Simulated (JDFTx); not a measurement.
**A series of single points on HfB**

System: HfB (Fm-3m, 2 atoms in the cell).
Method: Kohn-Sham DFT of a periodic cell, PBE, PseudoDojo-SR-PBE-0.5-standard, no spin polarisation (JDFTx 1.7.0 (patched build)).

The 7 runs differ only in the geometry, by an even scaling of the cell at fixed fractional positions. The structure derives from an entry of the Crystallography Open Database.

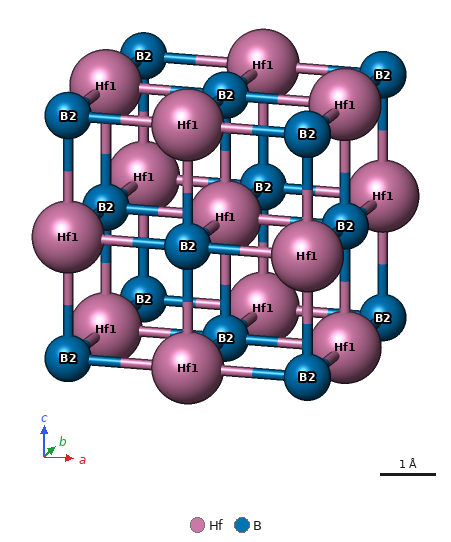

Figure 1. The structure of run 4 (ball-and-stick view of the cell 4 times as large as that of the calculation, set on its symmetry axes, seen slightly off an axis; atoms are numbered from 1 in the order of the input).

### Input of run 4
```
lattice \
    0.0000000000     4.3652673479     4.3652673479 \
    4.3652673479     0.0000000000     4.3652673479 \
    4.3652673479     4.3652673479     0.0000000000
coords-type Lattice
ion Hf     0.5000000000     0.5000000000     0.5000000000 1
ion B      0.0000000000     0.0000000000     0.0000000000 1

ion-species pseudo/Hf.upf
ion-species pseudo/B.upf
elec-cutoff 38
elec-ex-corr gga-PBE
kpoint-folding 10 10 10
elec-smearing Fermi 0.0018374661
elec-n-bands 13
electronic-SCF nIterations 100 energyDiffThreshold 1e-08
electronic-minimize nIterations 30 energyDiffThreshold 1e-7
forces-output-coords Cartesian

dump-name run.$VAR
dump End Ecomponents EigStats BandEigs Kpoints Forces Stress
```

Command:
```bash
jdftx -c 1 -i HfB.in -o HfB.out
```

Run 6 differs from it as follows:
```diff
-    0.0000000000     4.3652673479     4.3652673479 \
-    4.3652673479     0.0000000000     4.3652673479 \
-    4.3652673479     4.3652673479     0.0000000000
+    0.0000000000     4.4227116637     4.4227116637 \
+    4.4227116637     0.0000000000     4.4227116637 \
+    4.4227116637     4.4227116637     0.0000000000
```

### Results, with one run withheld

```tsv
run	volume per atom (Å³)	free energy per atom, from the lowest run given (meV)	pressure (GPa)
1	11.587	290.28	49.94
2	11.833	218.85	42.94
3	12.080	157.75	36.52
4	12.326	106.09	30.66
5	12.573	63.05	25.30
6	12.819	?	?
7	13.066	0.00	15.89
```

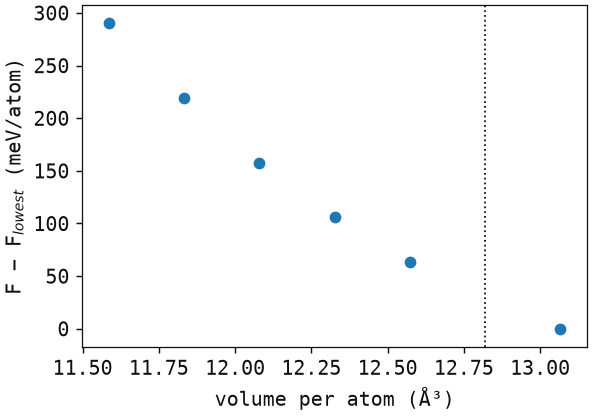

Figure 2. Free energy per atom of the runs given; the dotted line marks run 6.

What should run 6 give?

A cubic polynomial in V^(−2/3) (the Birch–Murnaghan form), fitted to the 6 runs given, misses them by at most 0.08 meV per atom. With x = V^(−2/3) − 0.18840 Å⁻², it reads F = 125.46 + 20013 x + 5.6516e+05 x² + 41207 x³ (meV per atom). At run 6 it gives 27.99 meV per atom, and the run itself gives 27.91. The slope of the fit gives a pressure −dF/dV of 20.43 GPa there, and the run prints 20.39 GPa. The fit has no minimum inside this range.

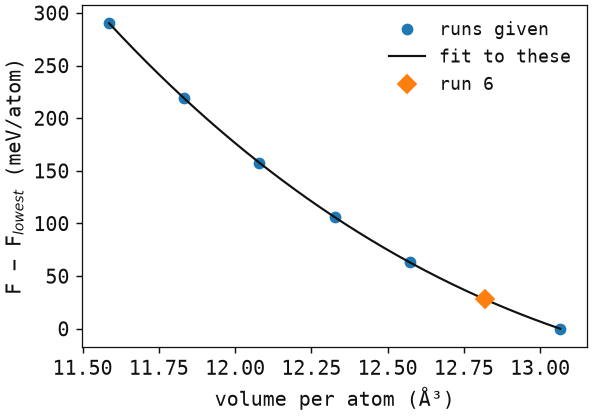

Figure 3. The fit and the withheld run.

### Some lines of the output (run 6)
```
[...]
unit cell volume = 173.02
     Etot =      -52.9549287539898188
        F =      -52.9554038914377259
	HOMO-LUMO gap: +0.001831
	Optical gap  : +0.019815 at state 31 ( [ +0.100000 +0.200000 +0.300000 ] spin 0 )
```

Notes: Spin–orbit coupling is left out, which matters for Hf.

Cost: 7 timed runs behind this (PBE equation of state; inputs of 2 atoms) took 35 to 37 s of wall time each (median 36 s), on one thread of Arm Neoverse V2. The hosts were shared, so the times are rough.
